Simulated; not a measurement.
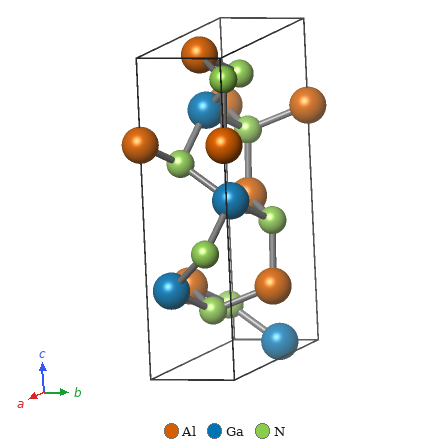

System: AlGaN₂, space group P3m1 (No. 156). The picture shows the cell.

Starting cell:
```xyz
16
Lattice="-1.5717 -2.7222 5.0931 1.5717 -2.7222 0.0000 7.8584 2.7222 5.0931" Properties=species:S:1:pos:R:3 pbc="T T T"
Al    4.1618   -0.7361    3.7124
Al    1.0184   -0.7361    3.7124
Al    4.1618   -0.7361    8.8054
Al    7.3052   -0.7361    8.8054
Ga    1.0184   -2.5509    6.2487
Ga    1.0184   -2.5509    1.1556
Ga    4.1618   -2.5509    6.2487
Ga    5.7335    0.1713    6.2487
N     1.0184   -2.5509    4.2874
N     7.3052   -2.5509    9.3804
N     4.1618   -2.5509    4.2874
N     5.7335    0.1713    4.2874
N     2.5901   -3.4583    6.9122
N     1.0184   -0.7361    1.8191
N     4.1618   -0.7361    6.9122
N     7.3052   -0.7361    6.9122
```

How it was computed, with an electronic-structure code: rigid opening of a crystal across a plane by lengthening cell vector c along the normal, one cut a cell, unrelaxed, by plane-wave density functional theory with PAW datasets, free energies less that of the undisturbed cell; scalar-relativistic. Level: r2SCAN, no spin polarisation.

- wave cutoff: 500 eV
- k mesh: 4×7×3
- occupations: Gaussian
- smearing width: 0.05 eV
- k shift: (0, 0, 0) (mesh steps)
- start: relaxed
- height of the cut: 0 (fraction of cell vector c)

What does the calculation give for the separation energy, traction and gap on the k mesh against opening? The opening takes the values −0.30, 0.00, 0.25, 0.50, 1.00, 1.50, 2.00, 3.00, 6.00 Å.

The energy levels off at about 7620 mJ/m², the work of separating the two rigid halves, or 3810 mJ/m² for each new face on average. The energy rises on both sides of the starting structure, which is therefore the lowest of these points. The separation energy is 1406.3 mJ/m² at opening −0.30 Å and 7622.0 mJ/m² at 6.00 Å; the lowest computed point is at opening 0.00 Å (0.0 mJ/m²). The traction goes from −112 GPa at opening −0.30 Å to 0 GPa at 6.00 Å, not monotonically, with a high of 49 GPa at 0.50 Å.

| opening (Å) | separation energy (mJ/m²) | traction (GPa) | gap on the k mesh (eV) |
| --- | --- | --- | --- |
| −0.30 | 1406.3 | −112 | 3.403 |
| 0.00 | 0.0 | 0 | 3.395 |
| 0.25 | 523.9 | 36 | 3.108 |
| 0.50 | 1624.5 | 49 | 2.581 |
| 1.00 | 4023.2 | 43 | 1.192 |
| 1.50 | 5801.4 | 28 | 0.092 |
| 2.00 | 6814.3 | 14 | 0.030 |
| 3.00 | 7446.9 | 2 | 0.000 |
| 6.00 | 7622.0 | 0 | 0.000 |

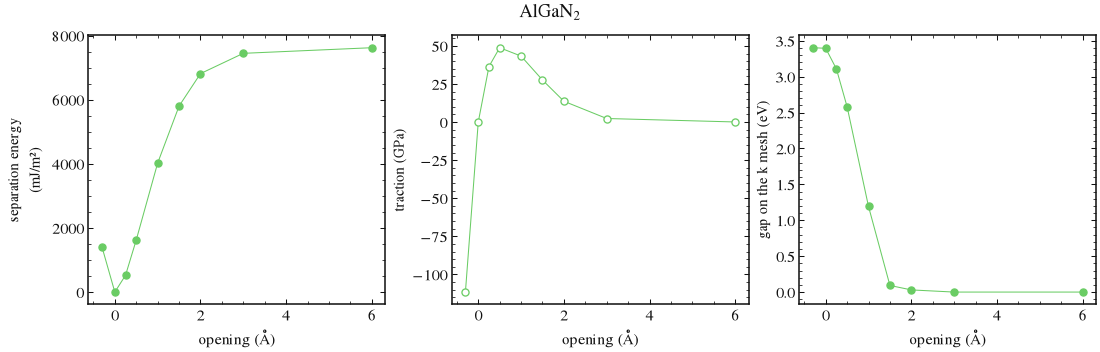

Note: gap closes along the scan on a mesh chosen for the insulator; odd k mesh can miss points on the zone edge.

Cost: 9 of the runs behind this (r2SCAN single point; inputs of 16 atoms) needed 40 s to 2 min of wall time each (median 48 s), on 2 threads of AMD EPYC 7R43 (Zen 3). Launch command: `dft run input.yaml --threads 2 --pin off --max-ram 5120MiB --backend cpu --events-out ev --progress --plain --runs-dir out`. The hosts were shared with other jobs. The program was a development build.
